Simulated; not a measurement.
**Geometry relaxation of AlN (part 1 of 3)**

System: AlN (slab, 24 atoms in the cell).
Method: DFT PBE+D3(BJ), scalar-relativistic, plane waves, PAW, no spin polarisation.

The structure derives from an entry of the Crystallography Open Database. The input holds or restrains some coordinates. It belongs to a series of runs on one base structure; here: clean slab, lower half held.

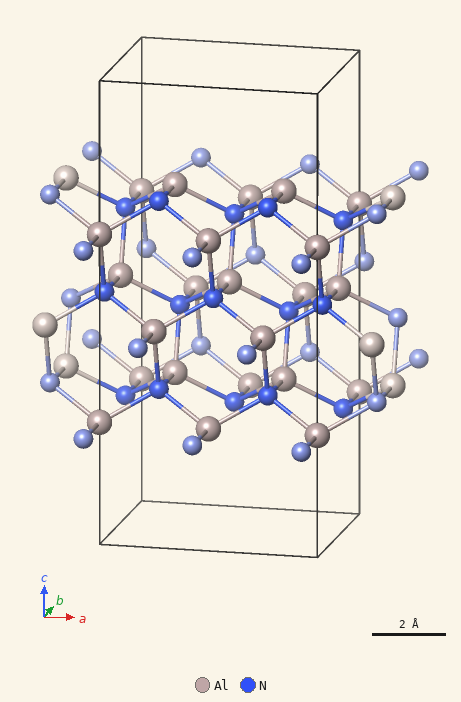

The structure as given in the input (ball-and-stick view of the cell of the calculation, with the vacuum cut short, seen slightly off an axis; neighbours outside the cell are drawn fainter). An atom can appear more than once, as a periodic image. Near neighbours in the periodic cell (some may lie outside the picture): Al has 3 N at 1.89 to 1.90 Å; N has 3 Al at 1.89 to 1.90 Å; Al has 4 N at 1.89 to 1.90 Å; N has 4 Al at 1.89 to 1.90 Å.

Key numbers:

| quantity | value |
| --- | --- |
| outcome | converged under the restraints of the input |
| electrons treated | 96 |
| free energy | −11086.5114 eV |
| vacuum level above the Fermi level, top face | 4.59 eV |
| vacuum level above the Fermi level, bottom face | 4.20 eV |
| Fermi energy | 0.082 eV |
| gap on the k-point mesh | 1.50 eV |
| final volume | 720.90 Å³ |
| vacuum level above the Fermi level (upper face) | 4.59 eV |
| largest force (length of the vector) at the end, held atoms and coordinates included | 2.606 eV/Å |
| hardware | 4 threads of Intel Xeon (Granite Rapids), 32 GiB of memory available, shared host |
| wall time | 55 s (CPU time 3.5 min) |
| peak memory | 1.6 GiB |

Input file:
```yaml
crystal:
  lattice:
    - [6.2188310381, 0.0, 0.0]
    - [0.0, 4.97878456, 0.0]
    - [0.0, 0.0, 23.2832766044]
  atoms:
    - { symbol: Al, position: [0.5, 0.9984424904, 0.3650688923] }
    - { symbol: Al, position: [0.0, 0.9984424904, 0.3650688923] }
    - { symbol: "N", position: [0.5, 0.6165575096, 0.3650688923] }
    - { symbol: "N", position: [0.0, 0.6165575096, 0.3650688923] }
    - { symbol: Al, position: [0.75, 0.4984424904, 0.4036206374] }
    - { symbol: Al, position: [0.25, 0.4984424904, 0.4036206374] }
    - { symbol: "N", position: [0.75, 0.1165575096, 0.4036206374] }
    - { symbol: "N", position: [0.25, 0.1165575096, 0.4036206374] }
    - { symbol: Al, position: [0.75, 0.9984424904, 0.4807241275] }
    - { symbol: Al, position: [0.25, 0.9984424904, 0.4807241275] }
    - { symbol: "N", position: [0.75, 0.6165575096, 0.4807241275] }
    - { symbol: "N", position: [0.25, 0.6165575096, 0.4807241275] }
    - { symbol: Al, position: [0.0, 0.4984424904, 0.5192758725] }
    - { symbol: Al, position: [0.5, 0.4984424904, 0.5192758725] }
    - { symbol: "N", position: [0.0, 0.1165575096, 0.5192758725] }
    - { symbol: "N", position: [0.5, 0.1165575096, 0.5192758725] }
    - { symbol: Al, position: [0.0, 0.9984424904, 0.5963793626] }
    - { symbol: Al, position: [0.5, 0.9984424904, 0.5963793626] }
    - { symbol: "N", position: [0.0, 0.6165575096, 0.5963793626] }
    - { symbol: "N", position: [0.5, 0.6165575096, 0.5963793626] }
    - { symbol: Al, position: [0.25, 0.4984424904, 0.6349311077] }
    - { symbol: Al, position: [0.75, 0.4984424904, 0.6349311077] }
    - { symbol: "N", position: [0.25, 0.1165575096, 0.6349311077] }
    - { symbol: "N", position: [0.75, 0.1165575096, 0.6349311077] }
basis:
  ecutwfc: 420
kpoints:
  mp_grid: { grid: [5, 6, 1] }
hamiltonian:
  xc: pbe
  dispersion: d3bj
scf:
  occupations: { method: gaussian, width: 0.05 }
output:
  forces: true
  eigenvalues: true
relax:
  adjacent_minimum: "off"
  f_tol: 0.03
  max_steps: 70
  constraints: [{ sites: [0, 1, 2, 3, 4, 5, 6, 7, 8, 9, 10, 11] }]
efield:
  axis: 3
  dipole_correction: true
  ramp_width: 0.04
```

Launch command:
```bash
dft run input.yaml --threads 4 --pin off --max-ram 10240MiB --backend cpu --events-out ev --progress --plain --runs-dir out
```

Log:
```
Engine: dft, x86_64-unknown-linux-gnu
Pseudopotentials: kind: paw
Pseudopotential: Al, paw, valence charge 3, recommended cutoff 420 eV (normal), Al.paw
Pseudopotential: N, paw, valence charge 5, recommended cutoff 420 eV (normal), N.paw
Functional definition: PBE
  parameter kappa = 0.804
  parameter beta = 0.06672455060314922
  exchange = pbe_x(kappa = kappa, mu = beta*pi^2/3)
  correlation = pbe_c(beta = beta)
Crystal: 24 atoms, lattice volume = 720.902 Å³
Basis set: ecut = 420 eV, 14141 PW (Γ), exchange–correlation on 90×72×320 points (8 copies of the dense FFT grid, shifted against one another)
Bands: 72, of which v1, the nominal top of the filled ones, is band 48 counted from 1 (47 counted from 0)
Symmetry: 4 space group operations
k-points: 12 of 30 (time reversal used)
Non-local potential: Al, projectors of the file, l = 0: 2, l = 1: 2, l = 2: 1
Non-local potential: N, projectors of the file, l = 0: 2, l = 1: 2, l = 2: 1
PAW form: soft (Blöchl's): semilocal exchange-correlation on the pseudo side does not see the compensation charge
PAW one-centre angular grid: Al, 110 points (default); XC on 64 Gauss nodes
PAW one-centre angular grid: N, 110 points (default); XC on 64 Gauss nodes
Initial density: superposition of atomic densities (neutral atoms: chi_scale 0, normalization atom), corrected by the library's trained network
Initial wavefunctions: pseudopotential atomic-orbital guess
Functional: x = pbe(κ = 0.804, μ = 0.2195149727645171), c = pbe(β = 0.06672455060314922)
SCF iter   1: F=—  HF=-11085.541690 eV  |F-HF|=—  |Δ(HF+E_count)|=         —  Δρ=1.64e-3  dr2=1.65e-2  ethr=1.77e-3  p=0.000 e·Å  D=5.29e-14 V/Å  ΔV_dip=-0.00 eV  dr2_dipole=3.53e-8  V_vac-E_F(+/−)=4.26/4.26 eV  ⟨swp⟩=12.8  Hψ=6380  notcnv=0  defer=94
efield: sawtooth ramp at fractional position 0.9800 (placed from the atoms, in the widest stretch of the axis that holds none; the zero of the levels goes with the place), width 0.0400; the density the first Hamiltonian is built on has a dipole p = 0.000 e·Å; the dipole correction subtracts the counter field D = 5.29e-14 V/Å, which shifts the + side's vacuum level by -0.00 eV against the − side's; the planar-averaged density in the ramp window peaks in size at 3.6e-6 e/Å³
preconditioner: auto → Resta (q_TF=auto, 1.950 Å⁻¹)  ε∞=2.5  [insulator: Δε(μ)=1.224 eV  Ē_g=11.153 eV  σ=0.050 eV  W_gap=1.00  n_scr=98 (ndim 8)  ℏωp=13.6 eV  f_vac=0.568  D(μ)=0.00/eV (n_scr^D=0)  ε∞_Penn≈2.5  vacuum switching on, ρ_ref=9.0e-3 e/Å³]
SCF iter   2: F=—  HF=-11085.541887 eV  |F-HF|=—  |Δ(HF+E_count)|=   1.97e-4  Δρ=8.96e-4  dr2=5.53e-3  ethr=1.72e-5  p=-0.000 e·Å  D=-2.49e-5 V/Å  ΔV_dip=0.00 eV  dr2_dipole=1.76e-8  V_vac-E_F(+/−)=4.32/4.31 eV  ⟨swp⟩=2.2  Hψ=1630  notcnv=0  defer=197
SCF iter   3: F=—  HF=-11085.542848 eV  |F-HF|=—  |Δ(HF+E_count)|=   9.62e-4  Δρ=4.57e-4  dr2=1.22e-3  ethr=5.76e-6  p=-0.000 e·Å  D=-1.07e-5 V/Å  ΔV_dip=0.00 eV  dr2_dipole=3.54e-9  V_vac-E_F(+/−)=4.30/4.30 eV  ⟨swp⟩=2.0  Hψ=1104  notcnv=0  defer=197
SCF iter   4: F=—  HF=-11085.543699 eV  |F-HF|=—  |Δ(HF+E_count)|=   8.50e-4  Δρ=2.08e-4  dr2=2.67e-4  ethr=1.27e-6  p=0.000 e·Å  D=8.55e-6 V/Å  ΔV_dip=-0.00 eV  dr2_dipole=4.78e-9  V_vac-E_F(+/−)=4.31/4.31 eV  ⟨swp⟩=2.3  Hψ=1049  notcnv=0  defer=197
SCF iter   5: F=—  HF=-11085.543919 eV  |F-HF|=—  |Δ(HF+E_count)|=   2.20e-4  Δρ=5.42e-5  dr2=1.98e-5  ethr=2.78e-7  p=0.000 e·Å  D=2.76e-6 V/Å  ΔV_dip=-0.00 eV  dr2_dipole=2.82e-10  V_vac-E_F(+/−)=4.31/4.31 eV  ⟨swp⟩=2.0  Hψ=1074  notcnv=0  defer=197
SCF iter   6: F=-11085.543942 eV  HF=-11085.543941 eV  |F-HF|=1.11e-6  |Δ(HF+E_count)|=   2.26e-5  Δρ=1.27e-5  dr2=1.06e-6  ethr=2.07e-8  p=-0.000 e·Å  D=-2.07e-7 V/Å  ΔV_dip=0.00 eV  dr2_dipole=1.56e-11  V_vac-E_F(+/−)=4.31/4.31 eV  ⟨swp⟩=23.8  Hψ=6489  notcnv=0
SCF 1 converged in 6 iterations: F = -11085.543942 eV  dr2 = 1.06e-6
  greatest PAW one-centre occupation: 0.792 electrons in one spin orbital (limit 2), on the N atom at site 7 (counted from 0), in its partial waves of l = 0
relax step   1: F+E_penalty+E_count = -11085.54394237 eV  Δ(F+E_penalty+E_count) = +0.000e0 eV  max|allowed force component| = 1.860e0 eV/Å  Δτ_max = 0.0000 Å  (6 SCF iters, dr2 threshold 2.25e-5 eV, accepted)
Initial density: handed on by an earlier stage of this run
Initial wavefunctions: those handed on with the density
iter 1 solved again at ethr=1.72e-4 eV; its pass at ethr=3.10e-3 eV (dr2=1.65e-1 eV) is discarded
SCF iter   1: F=—  HF=-11086.237630 eV  |F-HF|=—  |Δ(HF+E_count)|=         —  Δρ=4.43e-3  dr2=1.67e-1  ethr=1.72e-4  p=-0.000 e·Å  D=-2.08e-7 V/Å  ΔV_dip=0.00 eV  dr2_dipole=1.11e-3  V_vac-E_F(+/−)=4.23/4.23 eV  ⟨swp⟩=2.0  Hψ=3527  notcnv=0  defer=231
efield: sawtooth ramp at fractional position 0.9800 (handed on by an earlier solve), width 0.0400; the density the first Hamiltonian is built on has a dipole p = -0.000 e·Å; the dipole correction subtracts the counter field D = -2.08e-7 V/Å, which shifts the + side's vacuum level by +0.00 eV against the − side's; the planar-averaged density in the ramp window peaks in size at 1.5e-7 e/Å³
preconditioner: auto → Resta (q_TF=auto, 1.950 Å⁻¹)  ε∞=2.4  [insulator: Δε(μ)=1.442 eV  Ē_g=11.307 eV  σ=0.050 eV  W_gap=1.00  n_scr=98 (ndim 8)  ℏωp=13.6 eV  f_vac=0.577  D(μ)=0.00/eV (n_scr^D=0)  ε∞_Penn≈2.4  vacuum switching on, ρ_ref=9.3e-3 e/Å³]
SCF iter   2: F=—  HF=-11086.210078 eV  |F-HF|=—  |Δ(HF+E_count)|=   2.76e-2  Δρ=2.24e-3  dr2=3.90e-2  ethr=1.72e-4  p=-0.024 e·Å  D=-6.10e-3 V/Å  ΔV_dip=0.14 eV  dr2_dipole=3.14e-5  V_vac-E_F(+/−)=4.37/4.22 eV  ⟨swp⟩=2.8  Hψ=1163  notcnv=0  defer=231
SCF iter   3: F=—  HF=-11086.206176 eV  |F-HF|=—  |Δ(HF+E_count)|=   3.90e-3  Δρ=1.07e-3  dr2=9.38e-3  ethr=4.06e-5  p=-0.031 e·Å  D=-7.69e-3 V/Å  ΔV_dip=0.18 eV  dr2_dipole=3.81e-4  V_vac-E_F(+/−)=4.41/4.23 eV  ⟨swp⟩=2.0  Hψ=1524  notcnv=0  defer=237
SCF iter   4: F=—  HF=-11086.207120 eV  |F-HF|=—  |Δ(HF+E_count)|=   9.44e-4  Δρ=5.78e-4  dr2=2.78e-3  ethr=9.77e-6  p=-0.049 e·Å  D=-1.24e-2 V/Å  ΔV_dip=0.29 eV  dr2_dipole=3.14e-8  V_vac-E_F(+/−)=4.52/4.23 eV  ⟨swp⟩=2.2  Hψ=1174  notcnv=0  defer=237
SCF iter   5: F=—  HF=-11086.207236 eV  |F-HF|=—  |Δ(HF+E_count)|=   1.16e-4  Δρ=1.39e-4  dr2=1.97e-4  ethr=2.89e-6  p=-0.054 e·Å  D=-1.36e-2 V/Å  ΔV_dip=0.32 eV  dr2_dipole=2.25e-6  V_vac-E_F(+/−)=4.55/4.23 eV  ⟨swp⟩=2.0  Hψ=1126  notcnv=0  defer=237
SCF iter   6: F=—  HF=-11086.207338 eV  |F-HF|=—  |Δ(HF+E_count)|=   1.02e-4  Δρ=4.13e-5  dr2=1.77e-5  ethr=2.05e-7  p=-0.057 e·Å  D=-1.43e-2 V/Å  ΔV_dip=0.33 eV  dr2_dipole=1.01e-6  V_vac-E_F(+/−)=4.56/4.23 eV  ⟨swp⟩=2.0  Hψ=1138  notcnv=0  defer=237
SCF iter   7: F=-11086.207348 eV  HF=-11086.207348 eV  |F-HF|=4.43e-7  |Δ(HF+E_count)|=   9.50e-6  Δρ=1.51e-5  dr2=1.54e-6  ethr=1.85e-8  p=-0.058 e·Å  D=-1.46e-2 V/Å  ΔV_dip=0.34 eV  dr2_dipole=9.15e-10  V_vac-E_F(+/−)=4.57/4.23 eV  ⟨swp⟩=22.0  Hψ=5983  notcnv=0
SCF 2 converged in 7 iterations: F = -11086.207348 eV  dr2 = 1.54e-6
  greatest PAW one-centre occupation: 0.792 electrons in one spin orbital (limit 2), on the N atom at site 19 (counted from 0), in its partial waves of l = 0
relax step   2: F+E_penalty+E_count = -11086.20734820 eV  Δ(F+E_penalty+E_count) = -6.634e-1 eV  max|allowed force component| = 1.109e0 eV/Å  Δτ_max = 0.1698 Å  (7 SCF iters, dr2 threshold 1.00e-4 eV, accepted)
SCF iter   1: F=—  HF=-11086.581274 eV  |F-HF|=—  |Δ(HF+E_count)|=         —  Δρ=6.60e-3  dr2=3.95e-1  ethr=1.01e-3  p=-0.058 e·Å  D=-1.46e-2 V/Å  ΔV_dip=0.34 eV  dr2_dipole=2.64e-3  V_vac-E_F(+/−)=4.56/4.22 eV  ⟨swp⟩=4.2  Hψ=2401  notcnv=0  defer=209
efield: sawtooth ramp at fractional position 0.9800 (handed on by an earlier solve), width 0.0400; the density the first Hamiltonian is built on has a dipole p = -0.058 e·Å; the dipole correction subtracts the counter field D = -1.46e-2 V/Å, which shifts the + side's vacuum level by +0.34 eV against the − side's; the planar-averaged density in the ramp window peaks in size at 3.2e-7 e/Å³
preconditioner: auto → Resta (q_TF=auto, 1.950 Å⁻¹)  ε∞=2.4  [insulator: Δε(μ)=1.480 eV  Ē_g=11.440 eV  σ=0.050 eV  W_gap=1.00  n_scr=98 (ndim 8)  ℏωp=13.6 eV  f_vac=0.580  D(μ)=0.00/eV (n_scr^D=0)  ε∞_Penn≈2.4  vacuum switching on, ρ_ref=9.5e-3 e/Å³]
SCF iter   2: F=—  HF=-11086.471195 eV  |F-HF|=—  |Δ(HF+E_count)|=   1.10e-1  Δρ=2.69e-3  dr2=6.52e-2  ethr=4.11e-4  p=-0.088 e·Å  D=-2.20e-2 V/Å  ΔV_dip=0.51 eV  dr2_dipole=1.53e-3  V_vac-E_F(+/−)=4.72/4.21 eV  ⟨swp⟩=2.3  Hψ=1529  notcnv=0  defer=235
SCF iter   3: F=—  HF=-11086.457723 eV  |F-HF|=—  |Δ(HF+E_count)|=   1.35e-2  Δρ=1.32e-3  dr2=1.31e-2  ethr=6.80e-5  p=-0.066 e·Å  D=-1.66e-2 V/Å  ΔV_dip=0.39 eV  dr2_dipole=1.49e-4  V_vac-E_F(+/−)=4.60/4.21 eV  ⟨swp⟩=2.2  Hψ=1154  notcnv=0  defer=238
SCF iter   4: F=—  HF=-11086.456043 eV  |F-HF|=—  |Δ(HF+E_count)|=   1.68e-3  Δρ=3.43e-4  dr2=7.36e-4  ethr=1.37e-5  p=-0.070 e·Å  D=-1.77e-2 V/Å  ΔV_dip=0.41 eV  dr2_dipole=3.15e-6  V_vac-E_F(+/−)=4.62/4.21 eV  ⟨swp⟩=2.1  Hψ=1525  notcnv=0  defer=239
SCF iter   5: F=—  HF=-11086.456353 eV  |F-HF|=—  |Δ(HF+E_count)|=   3.10e-4  Δρ=1.70e-4  dr2=2.34e-4  ethr=7.66e-7  p=-0.074 e·Å  D=-1.86e-2 V/Å  ΔV_dip=0.43 eV  dr2_dipole=1.50e-6  V_vac-E_F(+/−)=4.64/4.20 eV  ⟨swp⟩=2.0  Hψ=1172  notcnv=0  defer=239
SCF iter   6: F=-11086.456347 eV  HF=-11086.456349 eV  |F-HF|=1.42e-6  |Δ(HF+E_count)|=   4.56e-6  Δρ=4.15e-5  dr2=1.39e-5  ethr=8.01e-8  p=-0.073 e·Å  D=-1.84e-2 V/Å  ΔV_dip=0.43 eV  dr2_dipole=2.86e-7  V_vac-E_F(+/−)=4.63/4.20 eV  ⟨swp⟩=18.8  Hψ=6466  notcnv=0
SCF 3 converged in 6 iterations: F = -11086.456347 eV  dr2 = 1.39e-5
  greatest PAW one-centre occupation: 0.795 electrons in one spin orbital (limit 2), on the N atom at site 23 (counted from 0), in its partial waves of l = 0
relax step   3: F+E_penalty+E_count = -11086.45634714 eV  Δ(F+E_penalty+E_count) = -2.490e-1 eV  max|allowed force component| = 1.020e0 eV/Å  Δτ_max = 0.1155 Å  (6 SCF iters, dr2 threshold 7.69e-5 eV, accepted)
```
